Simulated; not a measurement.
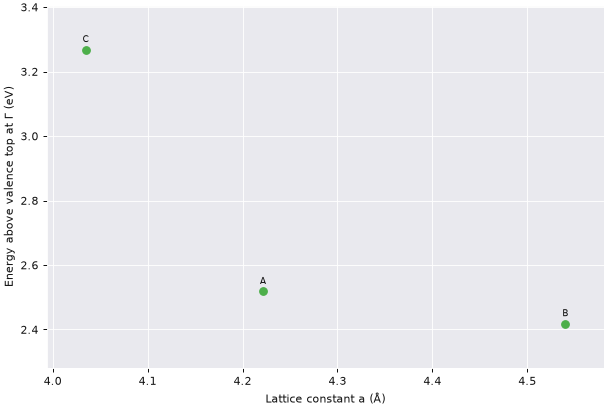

Lowest conduction level at Γ, counted from the valence-band top at Γ, for three wurtzite crystals against the lattice constant, each in its database cell. All by LAPW with PBEsol, without spin-orbit coupling, no moments; potentials: all-electron LAPW.

Question: Which letter is which compound? They are MgTe, MgSe and MgS.

Answer: A is MgSe; B is MgTe; C is MgS.

Question: How does the value at Γ change from S to Te?

Answer: MgS 3.27, MgSe 2.52 and MgTe 2.42 eV: it falls at each step to the heavier element.

| compound | a (Å) | k mesh | Γ (eV) |
| --- | --- | --- | --- |
| MgS | 4.035 | 8×8×4 | 3.27 |
| MgSe | 4.221 | 7×7×4 | 2.52 |
| MgTe | 4.540 | 9×9×5 | 2.42 |

LDA, GGA and most meta-GGA functionals understate gaps. Spin-orbit coupling is left out, which matters for Te and Se. The usual form of MgS is rocksalt. The usual form of MgSe is rocksalt. The cells aren't all at rest for this functional, so they lie at different pressures.

Run times: 3 timed runs behind this (inputs of 4 atoms) needed 13 s to 2.2 min of wall time each, on 1 to 2 threads of Arm Neoverse V1 or Arm Neoverse V2. Among them: PBEsol single point, 13 s on 2 threads. The hosts were shared, so the times are rough. The program was a development build.
